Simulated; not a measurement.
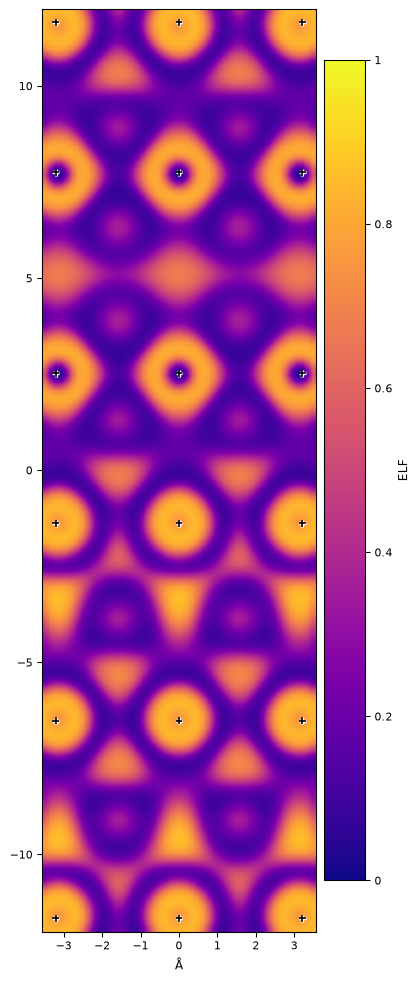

The ELF on a plane through atoms (crosses mark nuclei in the plane).

Level of theory: DFT r2SCAN, scalar-relativistic, plane waves, PAW.

Candidates:
A. AlNi, a = 3.88 Å, b = 3.91 Å, c = 3.10 Å, α = 90.00°, β = 90.00°, γ = 90.00°. Space group Cmmm; a cell that goes back to a database of computed crystals (as listed there, or changed since), not necessarily the ambient phase; computed without spin polarisation.
B. Hf$_{3}$N$_{2}$, a = 3.21 Å, b = 3.21 Å, c = 23.31 Å, α = 90.00°, β = 90.00°, γ = 120.00°. Space group R-3m; a cell that goes back to a database of computed crystals (as listed there, or changed since), not necessarily the ambient phase.

> Which system is this?

Candidate B: Hf$_{3}$N$_{2}$ on the (100) plane of the conventional cell, which holds Hf and N. Hf–Hf (3.21 Å): the ELF is about 0.20 at the midpoint; no shared electron pair shows on this line.

Time and hardware: one of the runs behind this, the r2SCAN single point (2 atoms in its input), took 37 s (wall time) on one thread of Arm Neoverse V1, with a peak memory of 0.54 GiB. The host was shared, and the program was a development build.
